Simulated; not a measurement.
Ga₁₇N₁₈ (cell charge −3, with a compensating background) (cell with a defect)

Input

```
crystal:
  lattice:
    - [-4.7742026332, 2.7563871754, 5.1851995025]
    - [0.0, -5.5127743508, 5.1851995025]
    - [4.7742026331, 2.7563871755, 5.1851995025]
  atoms:
    - { symbol: Ga, position: [0.7193636723, 0.3911872095, 0.3895844388] }
    - { symbol: Ga, position: [0.0580476958, 0.7228446275, 0.7192721295] }
    - { symbol: Ga, position: [0.0581565979, 0.0523595455, 0.3896258961] }
    - { symbol: Ga, position: [0.3897489794, 0.391011975, 0.7193045838] }
    - { symbol: Ga, position: [0.7193659411, 0.7226129679, 0.0579587912] }
    - { symbol: Ga, position: [0.7207759225, 0.0538204832, 0.720717739] }
    - { symbol: Ga, position: [0.0549034971, 0.3878684219, 0.0549102597] }
    - { symbol: Ga, position: [0.3897021324, 0.0522687426, 0.0580254719] }
    - { symbol: Ga, position: [0.7760941046, 0.7760585435, 0.4430290506] }
    - { symbol: Ga, position: [0.1124835804, 0.4455493151, 0.4444757311] }
    - { symbol: Ga, position: [0.4429826686, 0.7759829775, 0.7762295619] }
    - { symbol: Ga, position: [0.4429490599, 0.1091662712, 0.4429745826] }
    - { symbol: Ga, position: [0.7779034744, 0.4448427453, 0.7779746723] }
    - { symbol: Ga, position: [0.1124843121, 0.7775267878, 0.1125062928] }
    - { symbol: Ga, position: [0.1118621005, 0.1109216098, 0.7779777713] }
    - { symbol: Ga, position: [0.4445432854, 0.445479007, 0.1124094252] }
    - { symbol: Ga, position: [0.7778823032, 0.1109455409, 0.1119054365] }
    - { symbol: "N", position: [0.525135445, 0.8600361674, 0.5273307016], spin: 0.5 }
    - { symbol: "N", position: [0.8473747861, 0.5133589676, 0.5143750922] }
    - { symbol: "N", position: [0.1802552494, 0.847419316, 0.847486722] }
    - { symbol: "N", position: [0.1802257443, 0.1804980484, 0.5144229509] }
    - { symbol: "N", position: [0.5143836517, 0.51327223, 0.8473781911] }
    - { symbol: "N", position: [0.8473721952, 0.8473471899, 0.1802709686] }
    - { symbol: "N", position: [0.8474590405, 0.1804464538, 0.8475114917] }
    - { symbol: "N", position: [0.1804148146, 0.5134036921, 0.1803406947] }
    - { symbol: "N", position: [0.5143550528, 0.1804102896, 0.1802222001] }
    - { symbol: "N", position: [0.5869455061, 0.5553079343, 0.2217874841], spin: 0.5 }
    - { symbol: "N", position: [0.9031733937, 0.2360788767, 0.2376835829] }
    - { symbol: "N", position: [0.2225634283, 0.5573870012, 0.5870454556], spin: 0.5 }
    - { symbol: "N", position: [0.2259050666, 0.9169527244, 0.2240980458], spin: 0.5 }
    - { symbol: "N", position: [0.5699954981, 0.2371266355, 0.5698023519] }
    - { symbol: "N", position: [0.9032475775, 0.5706527483, 0.9030187468] }
    - { symbol: "N", position: [0.9040410097, 0.9030540545, 0.5698208955] }
    - { symbol: "N", position: [0.2377113799, 0.2361483221, 0.9031068613] }
    - { symbol: "N", position: [0.570029008, 0.9029371915, 0.9040220769] }
  host:
    lattice:
      - [3.1828017554, 0.0, 0.0]
      - [-1.5914008777, 2.7563871754, 0.0]
      - [0.0, 0.0, 5.1851995025]
    atoms:
      - { symbol: Ga, position: [0.6666666667, 0.3333333333, 0.4991747632] }
      - { symbol: Ga, position: [0.3333333333, 0.6666666667, 0.9991747632] }
      - { symbol: "N", position: [0.6666666667, 0.3333333333, 0.8758252368] }
      - { symbol: "N", position: [0.3333333333, 0.6666666667, 0.3758252368] }
total_charge: -3
basis:
  ecutwfc: 420
  xc_grid: 2
kpoints:
  mp_grid: { grid: [2, 2, 2], shift: [0.5, 0.5, 0.5] }
hamiltonian:
  xc: pbesol
scf:
  occupations: { method: gaussian, width: 0.02 }
  lower_state_search: "off"
output:
  forces: true
  stress: false
  eigenvalues: true
  populations: true
  charged_corrections:
    defect_position: [0.38861381, 0.72194714, 0.38861381]
    epsilon: [[10.0975, 0.0, 0.0], [0.0, 10.0975, 0.0], [0.0, 0.0, 11.2008]]
  write_density: true
  write_potential: true
  elf: true
  volumetric_format: npy
magnetization:
  spin_polarized: true
relax:
  adjacent_minimum: "off"
  f_tol: 0.03
  max_steps: 40
```

Command:

```sh
dft run input.yaml --threads 8 --pin off --max-ram 16384MiB --backend cpu --events-out ev --progress --plain --runs-dir out
```

The fields are those of the run's last geometry, not of the input's.

The program warned that a starting moment wasn't kept; spin-polarised, but the moments vanished.

Computed with DFT PBEsol, scalar-relativistic, plane waves, PAW.

The density is the valence pseudo-density of a PAW calculation; it isn't the true density close to the nuclei.

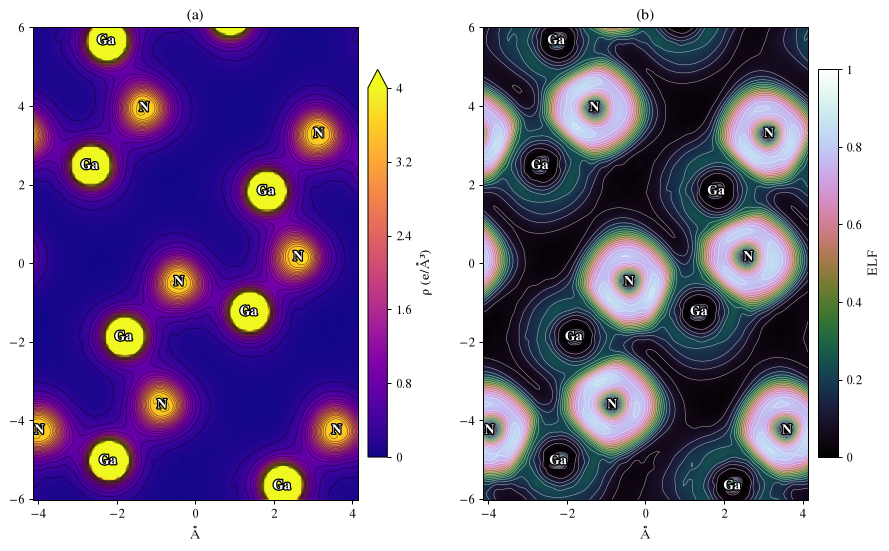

Figure 1. (a) valence pseudo-density; (b) ELF on the (011̄) plane of the calculation cell.

What do the fields say about this system?

- Atoms in the plane: Ga and N.
- Ga–N (1.85 Å): ρ at the midpoint is about 0.9 e/Å³; the ELF peaks at about 0.80 in the valence shell of N, 0.6 Å from its nucleus, and is about 0.50 at the midpoint.
- Ga–N (1.96 Å): the density is about 0.75 e/Å³ at the midpoint; the ELF peaks at about 0.85 in the valence shell of N, 0.7 Å from its nucleus, and is about 0.50 at the midpoint.
- Ga–N (1.97 Å): ρ at the midpoint is about 0.72 e/Å³; the ELF peaks at about 0.85 in the valence shell of N, 0.7 Å from its nucleus, and is about 0.45 at the midpoint.
- Between the atoms the lowest density in this plane is 0.02 e/Å³.

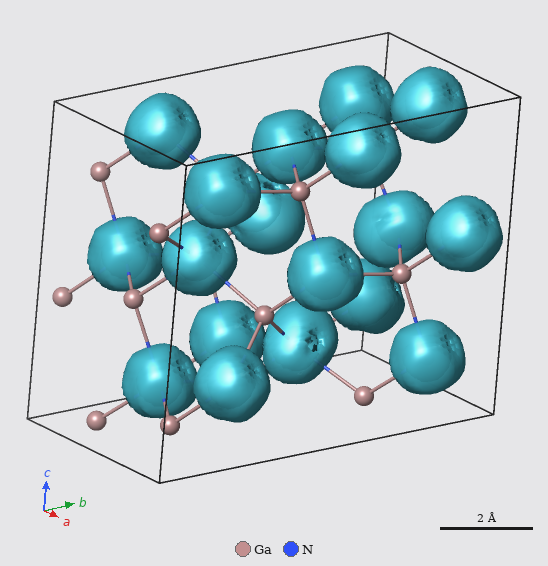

Figure 2. Isosurface of the ELF at 0.75 (cyan), seen slightly off an axis. Core shells and regions of very low density are left out. Sticks mark near contacts.

Where are the electrons localised?

The ELF exceeds this value in 18 regions wrapped around N (the valence shell of each), counted in one cell of 35 atoms. Regions shared between cells count once. Along the contacts the grid gives the following. Ga–N (1.94 Å): the ELF peaks at about 0.85 in the valence shell of N, 0.7 Å from its nucleus, and is about 0.50 at the midpoint.

Metal or insulator at this level of theory?

It is gapped, with a Kohn–Sham gap of 2.4 eV at the computed k-points (the band edges may lie off the mesh, which would make the gap smaller).

Run time: the PBEsol relaxation behind this (35 atoms in its input) needed 1.9 min of wall time on 8 threads of Arm Neoverse V1, with a peak memory of 2.9 GiB. The machine was shared, so the time is rough. The program was a development build.
